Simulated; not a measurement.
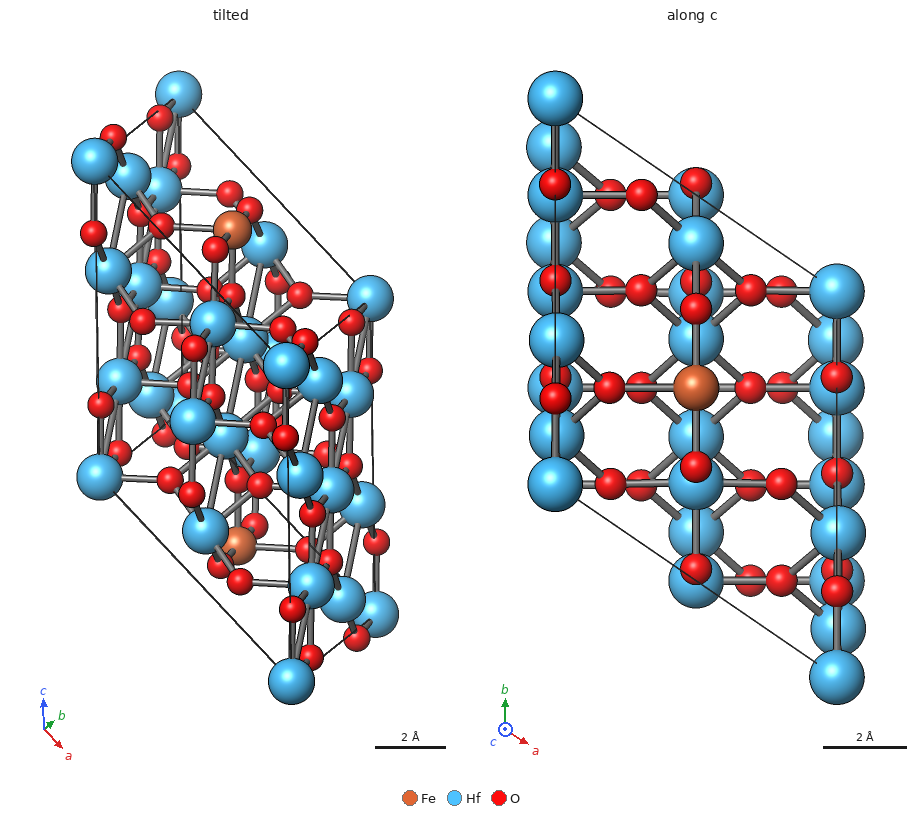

Ball-and-stick representation of a periodic structure, projected slightly off an axis and along the c axis. The simulation cell is drawn as a box. Cell: a = 9.374 Å, b = 9.374 Å, c = 9.374 Å, α = 93.56°, β = 117.97°, γ = 117.97°.

- The formula is Hf15FeO32.
- The space group is Fmmm (No. 69); the lattice is face-centred orthorhombic.
- There are 48 atoms in the cell: 15 Hf, 1 Fe, 32 O.

The cell started as a structure listed in the Materials Project, repeated into a supercell with a point defect put in. The atoms were relaxed in a fixed cell with the program, DFT PBEsol, scalar-relativistic, plane waves, PAW.

The PBEsol relaxation behind this (48 atoms in its input) took 5 min on 4 threads of AMD EPYC (Zen 3), with a peak memory of 3.8 GiB. The host was shared with other jobs. The program was a development build.
